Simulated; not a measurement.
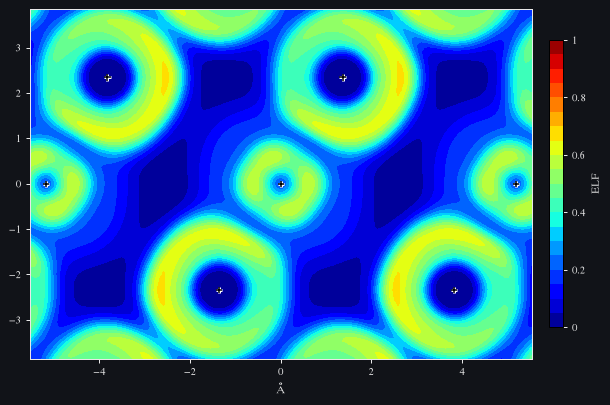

The ELF on a plane through atoms (crosses mark nuclei in the plane).

Method: DFT, r2SCAN, plane waves, PAW.

Candidates:
A. LiCl, a = 5.11 Å, b = 5.11 Å, c = 5.11 Å, α = 90.00°, β = 90.00°, γ = 90.00°. Space group Fm-3m; started from the measured structure prototype, which need not be the ambient phase.
B. Te₂Pd, a = 4.05 Å, b = 4.05 Å, c = 5.18 Å, α = 90.00°, β = 90.00°, γ = 120.00°. Space group P-3m1; started from the 1T (CdI2) bulk prototype, which need not be the ambient phase.

**Which system is this?**

Candidate B: Te₂Pd on the (110) plane of the conventional cell, which holds Pd and Te. Te–Pd (2.71 Å): the ELF is about 0.50 at the midpoint.

Run times: of two timed runs behind this (r2SCAN single point), the shorter took 0.89 s of wall time and the longer 23 s, on 2 threads of Intel Xeon 6975P-C (Granite Rapids) or Intel Xeon Platinum 8259CL (Skylake/Cascade Lake). Shared hosts; development build.
